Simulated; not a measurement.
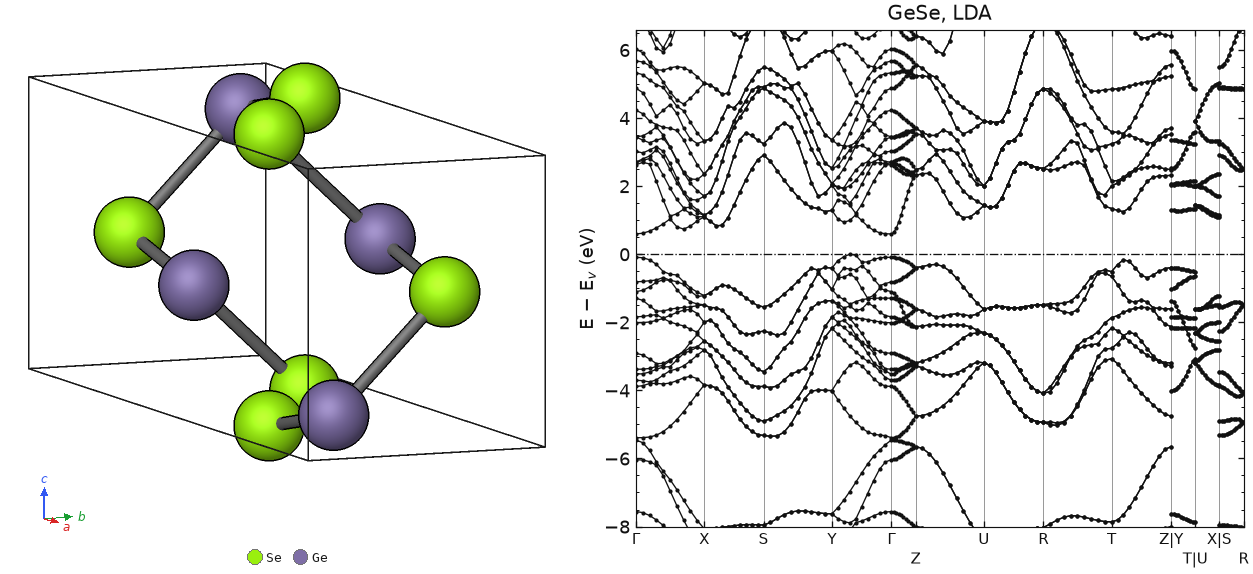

Band structure, beside the structure. Energies are counted from the top of the valence band.

This input was run:

```yaml
crystal:
  lattice:
    - [10.79, 0.0, 0.0]
    - [0.0, 3.82, 0.0]
    - [0.0, 0.0, 4.38]
  atoms:
    - { symbol: Se, position: [0.148, 0.25, 0.503] }
    - { symbol: Se, position: [0.648, 0.25, 0.997] }
    - { symbol: Se, position: [0.352, 0.75, 0.003] }
    - { symbol: Se, position: [0.852, 0.75, 0.497] }
    - { symbol: Ge, position: [0.879, 0.25, 0.106] }
    - { symbol: Ge, position: [0.379, 0.25, 0.394] }
    - { symbol: Ge, position: [0.621, 0.75, 0.606] }
    - { symbol: Ge, position: [0.121, 0.75, 0.894] }
hamiltonian:
  xc: lda
  pseudopotentials: { kind: paw }
kpoints:
  mp_grid: { grid: [3, 7, 6] }
  band_path:
    path:
      - [[0.0, 0.0, 0.0], [0.0, 0.5, 0.0], [0.0, 0.5, 0.5], [0.0, 0.0, 0.5], [0.0, 0.0, 0.0], [0.5, 0.0, 0.0], [0.5, 0.5, 0.0], [0.5, 0.5, 0.5], [0.5, 0.0, 0.5], [0.5, 0.0, 0.0]]
      - [[0.0, 0.0, 0.5], [0.5, 0.0, 0.5]]
      - [[0.5, 0.5, 0.0], [0.0, 0.5, 0.0]]
      - [[0.0, 0.5, 0.5], [0.5, 0.5, 0.5]]
    npoints: 10
scf:
  occupations: { method: fermi_dirac, width: 0.05 }
  n_extra_bands: 20
output:
  forces: true
  stress: true
  eigenvalues: true
  fatbands: true
  write_density: true
  write_potential: true
  elf: true
  volumetric_format: npy
```

System: GeSe, space group Pnma, 8 atoms in the cell.

Level of theory: LDA, built-in PAW, no spin polarisation, no spin-orbit coupling, 3×7×6 k mesh, 420 eV cutoff, Fermi-Dirac smearing of 0.05 eV.

Question: What does the band structure say about the gap?

Answer: A semiconductor. The gap along this path is 0.59 eV and indirect, from the valence-band top between Y and Γ to the conduction-band bottom at Γ; the smallest direct gap is 0.69 eV, at Γ. At Γ the top valence band lies only 0.09 eV lower.

Spin-orbit coupling is left out, which matters for Se and Ge. The PAW data sets were made with another functional. LDA, GGA and most meta-GGA functionals understate gaps. In reduced coordinates of the cell that was run, X is (0, 0.5, 0), S is (0, 0.5, 0.5), Y is (0, 0, 0.5), Z is (0.5, 0, 0), U is (0.5, 0.5, 0), R is (0.5, 0.5, 0.5) and T is (0.5, 0, 0.5).

The LDA band structure behind this (8 atoms in its input) took 28 s on 4 threads of Intel Xeon at 2.7 GHz, with a peak memory of 1.3 GiB. Launch command: `dft run input.yaml --threads 4 --pin off --max-ram 11264MiB --backend cpu --events-out ev --progress --plain --runs-dir out`. The host was shared, and the program was a development build.
